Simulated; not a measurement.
## Two runs on TaN

System: TaN (6 atoms in the cell).
Method of run A: DFT PBE+U, scalar-relativistic, plane waves, PAW, Ueff = 6 eV on Ta atom 1 d; Ueff = 6 eV on Ta atom 2 d; Ueff = 6 eV on Ta atom 3 d, spin-polarised.

The structure derives from an entry of the Crystallography Open Database. Text and figures count atoms from 1; the logs count them from 0 in places.

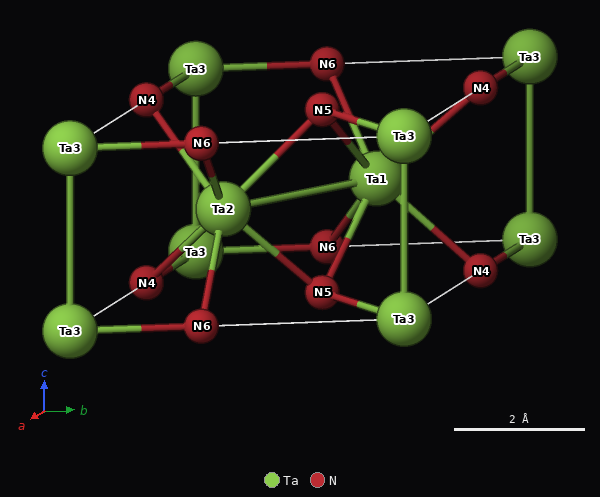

**Figure 1.** The structure (ball-and-stick view of the cell of the calculation, seen slightly off an axis; atoms are numbered from 1 in the order of the input).

### The input, run A
```yaml
crystal:
  lattice:
    - [5.19600015, 0.0, 0.0]
    - [-2.59800008, 4.49986813, 0.0]
    - [0.0, 0.0, 2.9109996]
  atoms:
    - { symbol: Ta, position: [0.3333333333, 0.6666666667, 0.5], spin: 2.0 }
    - { symbol: Ta, position: [0.6666666667, 0.3333333333, 0.5], spin: 2.0 }
    - { symbol: Ta, position: [0.0, 0.0, 0.0], spin: 2.0 }
    - { symbol: "N", position: [0.39285, 0.0, 0.0] }
    - { symbol: "N", position: [0.60715, 0.60715, 0.0] }
    - { symbol: "N", position: [0.0, 0.39285, 0.0] }
basis:
  ecutwfc: 420
  ecutrho_ratio: 4
kpoints:
  mp_grid: { grid: [4, 4, 6] }
hamiltonian:
  xc: pbe
  hubbard:
    sites:
      - { site: 0, l: d, u_eff: 6.0, starting_ns: [{ spin: up, occupation_matrix: s0up }, { spin: down, occupation_matrix: s0down }] }
      - { site: 1, l: d, u_eff: 6.0, starting_ns: [{ spin: up, occupation_matrix: s1up }, { spin: down, occupation_matrix: s1down }] }
      - { site: 2, l: d, u_eff: 6.0, starting_ns: [{ spin: up, occupation_matrix: s2up }, { spin: down, occupation_matrix: s2down }] }
    occupation_matrices:
      s0up:
        matrix:
          - [0.97, 0.0, 0.0, 0.0, 0.0]
          - [0.0, 0.02, 0.0, 0.0, 0.0]
          - [0.0, 0.0, 0.02, 0.0, 0.0]
          - [0.0, 0.0, 0.0, 0.02, 0.0]
          - [0.0, 0.0, 0.0, 0.0, 0.97]
      s0down:
        matrix:
          - [0.02, 0.0, 0.0, 0.0, 0.0]
          - [0.0, 0.02, 0.0, 0.0, 0.0]
          - [0.0, 0.0, 0.02, 0.0, 0.0]
          - [0.0, 0.0, 0.0, 0.02, 0.0]
          - [0.0, 0.0, 0.0, 0.0, 0.02]
      s1up:
        matrix:
          - [0.97, 0.0, 0.0, 0.0, 0.0]
          - [0.0, 0.02, 0.0, 0.0, 0.0]
          - [0.0, 0.0, 0.02, 0.0, 0.0]
          - [0.0, 0.0, 0.0, 0.02, 0.0]
          - [0.0, 0.0, 0.0, 0.0, 0.97]
      s1down:
        matrix:
          - [0.02, 0.0, 0.0, 0.0, 0.0]
          - [0.0, 0.02, 0.0, 0.0, 0.0]
          - [0.0, 0.0, 0.02, 0.0, 0.0]
          - [0.0, 0.0, 0.0, 0.02, 0.0]
          - [0.0, 0.0, 0.0, 0.0, 0.02]
      s2up:
        matrix:
          - [0.97, 0.0, 0.0, 0.0, 0.0]
          - [0.0, 0.02, 0.0, 0.0, 0.0]
          - [0.0, 0.0, 0.02, 0.0, 0.0]
          - [0.0, 0.0, 0.0, 0.02, 0.0]
          - [0.0, 0.0, 0.0, 0.0, 0.97]
      s2down:
        matrix:
          - [0.02, 0.0, 0.0, 0.0, 0.0]
          - [0.0, 0.02, 0.0, 0.0, 0.0]
          - [0.0, 0.0, 0.02, 0.0, 0.0]
          - [0.0, 0.0, 0.0, 0.02, 0.0]
          - [0.0, 0.0, 0.0, 0.0, 0.02]
    ns_hold: until_converged
scf:
  occupations: { method: gaussian, width: 0.05 }
  lower_state_search: "off"
  max_iter: 150
output:
  forces: true
  stress: true
  eigenvalues: true
  populations: true
  hubbard: { sites: [{ site: 0, l: d }, { site: 1, l: d }, { site: 2, l: d }] }
magnetization:
  spin_polarized: true
```

Command:
```bash
dft run input.yaml --threads 4 --pin off --max-ram 6144MiB --backend cpu --events-out ev --progress --plain --runs-dir out
```

Hardware: 4 threads of Arm Neoverse V2, 24 GiB of memory available, shared host.

### Output, shortened to warnings, some set-up lines, iterations and results (run A)
```
Warning: crystal.symmetry: narrowed to the stabiliser of the occupation matrices — unitary ops 12 → 4; lowered by the specified shells (site 0, l: d), (site 1, l: d), (site 2, l: d); largest admitted image defect 2.1e-9, smallest excluded 7.1e-1 — at a splitting's scale: the group the occupation matrices' own texture admits
WARN: hamiltonian.hubbard: on 4 of 6 specified blocks the occupation matrix of this SCF's result fails the test of the specified filling. At site 0 ↑ (sites count from 0 in the list of atoms of the cell that this SCF solves) the least filled combination of the orbitals specified full has occupation 0.374, and the fullest combination of the orbitals specified empty has occupation 0.374; the …
Basis set: ecut = 420 eV, 1287 PW (Γ), exchange–correlation on 72×72×40 points (8 copies of the dense FFT grid, shifted against one another)
Symmetry: 4 space group operations
k-points: 28 of 96 (time reversal used)
Initial density: superposition of atomic densities (chi_scale 0.1, normalization cell, long waves kept (reshape's long-wave potential 0.01 eV rms))
[...]
SCF iter   1: F=—  HF=-30928.040234 eV  |F-HF|=—  |Δ(HF+E_count)|=         —  Δρ=8.55e-2 (↑8.55e-2 ↓8.08e-2)  dr2=9.32e0  dr2_m=2.27e0  M=3.363 μB ∫|m|=3.682 μB  β_m=0.30  …
SCF iter   2: F=—  HF=-30926.669688 eV  |F-HF|=—  |Δ(HF+E_count)|=    1.37e0  Δρ=5.36e-2 (↑5.36e-2 ↓5.24e-2)  dr2=2.02e0  dr2_m=1.21e0  M=2.997 μB ∫|m|=3.491 μB  β_m=0.30  …
SCF iter   3: F=—  HF=-30926.593633 eV  |F-HF|=—  |Δ(HF+E_count)|=   7.61e-2  Δρ=3.62e-2 (↑3.62e-2 ↓3.61e-2)  dr2=3.09e-1  dr2_m=6.59e-1  M=2.691 μB ∫|m|=3.363 μB  β_m=0.30  …
SCF iter   4: F=—  HF=-30926.733164 eV  |F-HF|=—  |Δ(HF+E_count)|=   1.40e-1  Δρ=2.34e-2 (↑2.31e-2 ↓2.34e-2)  dr2=3.07e-2  dr2_m=3.31e-1  M=2.689 μB ∫|m|=3.362 μB  β_m=0.30  …
SCF iter   5: F=—  HF=-30926.806038 eV  |F-HF|=—  |Δ(HF+E_count)|=   7.29e-2  Δρ=1.67e-2 (↑1.66e-2 ↓1.67e-2)  dr2=5.61e-3  dr2_m=1.72e-1  M=2.638 μB ∫|m|=3.345 μB  β_m=0.30  …
[... 29 lines ...]
SCF iter  35: F=-30935.127306 eV  HF=-30935.127306 eV  |F-HF|=1.39e-9  |Δ(HF+E_count)|=   3.03e-8  Δρ=1.13e-6 (↑1.13e-6 ↓1.12e-6)  dr2=1.83e-9  dr2_m=3.99e-10  M=-0.064 μB …
SCF iter  36: F=-30935.127306 eV  HF=-30935.127306 eV  |F-HF|=4.58e-10  |Δ(HF+E_count)|=   6.21e-9  Δρ=9.50e-7 (↑8.43e-7 ↓9.50e-7)  dr2=1.13e-9  dr2_m=2.31e-10  M=-0.064 μB …
SCF iter  37: F=-30935.127306 eV  HF=-30935.127306 eV  |F-HF|=3.71e-10  |Δ(HF+E_count)|=   4.87e-9  Δρ=5.29e-7 (↑5.29e-7 ↓4.66e-7)  dr2=3.61e-10  dr2_m=1.05e-10  M=-0.064 μB …
SCF iter  38: F=-30935.127306 eV  HF=-30935.127306 eV  |F-HF|=5.46e-11  |Δ(HF+E_count)|=   2.61e-9  Δρ=3.80e-7 (↑2.67e-7 ↓3.80e-7)  dr2=1.69e-10  dr2_m=3.45e-11  M=-0.064 μB …
SCF 1 converged in 38 iterations: F = -30935.127306 eV  dr2 = 1.69e-10
SCF converged after 38 iterations
Magnetization: -0.0641 μB (26.9680 up, 27.0320 down)
Absolute magnetization: 0.0727 μB (∫|ρ↑−ρ↓|, with the PAW one-centre terms)
Spin contamination: 0.0007 ħ² per cell (⟨S²⟩ above its minimum at these occupations)
Per-site moments (μB) at R_I (Å): [(-0.00335012192565929, 0.892213750721576), (-0.0033501219256593115, 0.892213750721576), (-0.01902538707333038, 0.8420150719977306), (0.0007602464939695259, 0.8420150719977306), (0.0007609573972286673, 0.8420150719977306), (0.000760957397228712, 0.8420150719977306)]
Free energy (F): -30935.127306 eV
Harris-Foulkes:  -30935.127306 eV  (|F-HF|=5.46e-11)
Internal energy: -30935.124941 eV  (E = F + TS)
E sigma→0 (E₀):  -30935.126123 eV
Entropy (-TS):   -0.002365 eV (-0.394 meV/atom)
Fermi energy:    20.303809 eV
--- Per-component energies (eV) ---
  E_band       = -210.703759
  E_kinetic    = 1499.784726
  E_local      = -2029.220016  (includes V_loc(G=0)·N_el)
  E_nonlocal   = 179.482319
  E_hartree    = 688.055022
  E_xc         = -839.856948
  E_vxc        = -847.047526  (∫ρ·V_xc dr)
  E_hubbard    = 20.288665  (on-site DFT+U / exact-exchange correction)
  E_vhub       = 8.077089  (the Hubbard potential's part of the band-sum identity)
  E_paw        = -25572.753849  (= ΣΔE_a)
  E_vpaw       = -397.891248  (= ΣTr[D̂ρ^β])
  E_aug_tail   = 0.000856  (compensation charges beyond the density's cutoff)
  E_ewald      = -4880.905716
  E_smearing   = -0.002365  (= −TS)
  E_closure    = -0.000000  (closes the sum)
  Σ components = -30935.127306   (vs F -30935.127306, Δ=0.00e0)
--- Specified on-site occupations, and those of the state reported ---
  electrons in the specified blocks: 6.3000 specified, 10.8334 found
  site 2 (l=d) ↑: largest change of an orbital's occupation 0.6473; electrons 2.0000 specified, 1.8109 found; spectral distance 0.9472
  site 1 (l=d) ↑: largest change of an orbital's occupation 0.5958; electrons 2.0000 specified, 1.7870 found; spectral distance 0.9315
  site 0 (l=d) ↑: largest change of an orbital's occupation 0.5958; electrons 2.0000 specified, 1.7870 found; spectral distance 0.9315
  site 2 (l=d) ↓: largest change of an orbital's occupation 0.5048; electrons 0.1000 specified, 1.8630 found; spectral distance 0.8069
  site 0 (l=d) ↓: largest change of an orbital's occupation 0.4527; electrons 0.1000 specified, 1.7928 found; spectral distance 0.7729
  site 1 (l=d) ↓: largest change of an orbital's occupation 0.4527; electrons 0.1000 specified, 1.7928 found; spectral distance 0.7729
--- Forces (eV/Å), atoms counted from 1 ---
  atom   1  Ta    -0.00000548     0.00001176     0.00000000
  atom   2  Ta    -0.00000548    -0.00001176    -0.00000000
[...]
```

For run B the input was changed thus:
```diff
-          - [0.0, 0.0, 0.02, 0.0, 0.0]
+          - [0.0, 0.0, 0.97, 0.0, 0.0]
-          - [0.0, 0.0, 0.0, 0.0, 0.97]
+          - [0.0, 0.0, 0.0, 0.0, 0.02]
-    ns_hold: until_converged
+    ns_hold: { iters: 10 }
+  write_density: true
+  write_potential: true
+  elf: true
+  volumetric_format: npy
```

What does this change do to the results?

Both reach the same energy, so the change doesn't alter the result. The net moment of the cell goes from −0.06 to 0.06 μB.

### Output, shortened to warnings, some set-up lines, iterations and results (run B)
```
Warning: crystal.symmetry: narrowed to the stabiliser of the occupation matrices — unitary ops 12 → 4; lowered by the specified shells (site 0, l: d), (site 1, l: d), (site 2, l: d); largest admitted image defect 2.1e-9, smallest excluded 7.1e-1 — at a splitting's scale: the group the occupation matrices' own texture admits
WARN: hamiltonian.hubbard: on 4 of 6 specified blocks the occupation matrix of this SCF's result fails the test of the specified filling. At site 0 ↑ (sites count from 0 in the list of atoms of the cell that this SCF solves) the least filled combination of the orbitals specified full has occupation 0.375, and the fullest combination of the orbitals specified empty has occupation 0.375; the …
Basis set: ecut = 420 eV, 1287 PW (Γ), exchange–correlation on 72×72×40 points (8 copies of the dense FFT grid, shifted against one another)
Symmetry: 4 space group operations
k-points: 28 of 96 (time reversal used)
Initial density: superposition of atomic densities (chi_scale 0.1, normalization cell, long waves kept (reshape's long-wave potential 0.01 eV rms))
[...]
SCF iter   1: F=—  HF=-30928.986473 eV  |F-HF|=—  |Δ(HF+E_count)|=         —  Δρ=8.70e-2 (↑8.70e-2 ↓7.99e-2)  dr2=1.01e1  dr2_m=2.15e0  M=3.828 μB ∫|m|=4.020 μB  β_m=0.30  …
SCF iter   2: F=—  HF=-30927.624115 eV  |F-HF|=—  |Δ(HF+E_count)|=    1.36e0  Δρ=5.57e-2 (↑5.57e-2 ↓5.24e-2)  dr2=3.13e0  dr2_m=1.10e0  M=3.694 μB ∫|m|=3.971 μB  β_m=0.30  …
SCF iter   3: F=—  HF=-30927.217416 eV  |F-HF|=—  |Δ(HF+E_count)|=   4.07e-1  Δρ=3.46e-2 (↑3.46e-2 ↓3.40e-2)  dr2=3.68e-1  dr2_m=5.74e-1  M=3.437 μB ∫|m|=3.860 μB  β_m=0.30  …
SCF iter   4: F=—  HF=-30927.306174 eV  |F-HF|=—  |Δ(HF+E_count)|=   8.88e-2  Δρ=2.18e-2 (↑2.16e-2 ↓2.18e-2)  dr2=4.20e-2  dr2_m=2.86e-1  M=3.499 μB ∫|m|=3.896 μB  β_m=0.30  …
SCF iter   5: F=—  HF=-30927.369462 eV  |F-HF|=—  |Δ(HF+E_count)|=   6.33e-2  Δρ=1.56e-2 (↑1.54e-2 ↓1.56e-2)  dr2=9.99e-3  dr2_m=1.48e-1  M=3.461 μB ∫|m|=3.881 μB  β_m=0.30  …
[... 27 lines ...]
SCF iter  33: F=-30935.127306 eV  HF=-30935.127306 eV  |F-HF|=5.64e-10  |Δ(HF+E_count)|=   5.65e-8  Δρ=3.34e-6 (↑3.34e-6 ↓2.46e-6)  dr2=1.42e-8  dr2_m=1.81e-9  M=0.064 μB …
SCF iter  34: F=-30935.127306 eV  HF=-30935.127306 eV  |F-HF|=1.20e-9  |Δ(HF+E_count)|=   3.46e-8  Δρ=1.31e-6 (↑1.31e-6 ↓1.22e-6)  dr2=2.78e-9  dr2_m=6.47e-10  M=0.064 μB …
SCF iter  35: F=-30935.127306 eV  HF=-30935.127306 eV  |F-HF|=7.31e-10  |Δ(HF+E_count)|=   7.92e-9  Δρ=5.63e-7 (↑5.60e-7 ↓5.63e-7)  dr2=1.53e-10  dr2_m=1.62e-10  M=0.064 μB …
SCF iter  36: F=-30935.127306 eV  HF=-30935.127306 eV  |F-HF|=1.75e-10  |Δ(HF+E_count)|=   2.54e-9  Δρ=2.98e-7 (↑2.82e-7 ↓2.98e-7)  dr2=3.82e-10  dr2_m=2.31e-11  M=0.064 μB …
SCF 1 converged in 36 iterations: F = -30935.127306 eV  dr2 = 3.82e-10
SCF converged after 36 iterations
Magnetization: 0.0641 μB (27.0321 up, 26.9679 down)
Absolute magnetization: 0.0728 μB (∫|ρ↑−ρ↓|, with the PAW one-centre terms)
Spin contamination: 0.0007 ħ² per cell (⟨S²⟩ above its minimum at these occupations)
Per-site moments (μB) at R_I (Å): [(0.0033412715509490926, 0.892213750721576), (0.003341271550949078, 0.892213750721576), (0.019059047612465036, 0.8420150719977306), (-0.0007600857222963242, 0.8420150719977306), (-0.0007610392993386985, 0.8420150719977306), (-0.0007610392993387582, …
Free energy (F): -30935.127306 eV
Harris-Foulkes:  -30935.127306 eV  (|F-HF|=1.75e-10)
Internal energy: -30935.124943 eV  (E = F + TS)
E sigma→0 (E₀):  -30935.126124 eV
Entropy (-TS):   -0.002363 eV (-0.394 meV/atom)
Fermi energy:    20.303791 eV
--- Per-component energies (eV) ---
  E_band       = -210.703773
  E_kinetic    = 1499.784739
  E_local      = -2029.220110  (includes V_loc(G=0)·N_el)
  E_nonlocal   = 179.482297
  E_hartree    = 688.055130
  E_xc         = -839.856952
  E_vxc        = -847.047532  (∫ρ·V_xc dr)
  E_hubbard    = 20.288662  (on-site DFT+U / exact-exchange correction)
  E_vhub       = 8.077087  (the Hubbard potential's part of the band-sum identity)
  E_paw        = -25572.753848  (= ΣΔE_a)
  E_vpaw       = -397.891252  (= ΣTr[D̂ρ^β])
  E_aug_tail   = 0.000856  (compensation charges beyond the density's cutoff)
  E_ewald      = -4880.905716
  E_smearing   = -0.002363  (= −TS)
  E_closure    = -0.000000  (closes the sum)
  Σ components = -30935.127306   (vs F -30935.127306, Δ=0.00e0)
--- Specified on-site occupations, and those of the state reported ---
  electrons in the specified blocks: 6.3000 specified, 10.8334 found
  site 2 (l=d) ↑: largest change of an orbital's occupation 0.6253; electrons 2.0000 specified, 1.8630 found; spectral distance 0.9381
  site 1 (l=d) ↑: largest change of an orbital's occupation 0.5952; electrons 2.0000 specified, 1.7928 found; spectral distance 0.9318
  site 0 (l=d) ↑: largest change of an orbital's occupation 0.5952; electrons 2.0000 specified, 1.7928 found; spectral distance 0.9318
  site 2 (l=d) ↓: largest change of an orbital's occupation 0.4986; electrons 0.1000 specified, 1.8109 found; spectral distance 0.7849
  site 0 (l=d) ↓: largest change of an orbital's occupation 0.4516; electrons 0.1000 specified, 1.7870 found; spectral distance 0.7705
  site 1 (l=d) ↓: largest change of an orbital's occupation 0.4516; electrons 0.1000 specified, 1.7870 found; spectral distance 0.7705
--- Forces (eV/Å), atoms counted from 1 ---
  atom   1  Ta    -0.00000193     0.00000346     0.00000000
  atom   2  Ta    -0.00000193    -0.00000346    -0.00000000
[...]
```

### The two runs side by side

| quantity | run A | run B |
| --- | --- | --- |
| outcome | converged | converged |
| free energy per atom (eV) | −5155.8546 | −5155.8546 |
| gap on the mesh (eV) | 0.00 | 0.00 |
| net moment of the cell (μB) | −0.06 | 0.06 |
| absolute moment of the cell (μB) | 0.07 | 0.07 |
| pressure (GPa) | 11.05 | 11.05 |
| largest force (eV/Å) | 0.028 | 0.028 |
| irreducible k-points | 28 | 28 |
| plane waves at Γ | 1287 | 1287 |
| wall time (shared host) | 17 s | 17 s |

For both runs: Warnings: the typed occupations were not kept; the occupation matrices lower the symmetry. Spin–orbit coupling is left out, which matters for Ta. The cell is under a pressure of 11.1 GPa at this level, so it is not at its volume of zero pressure.
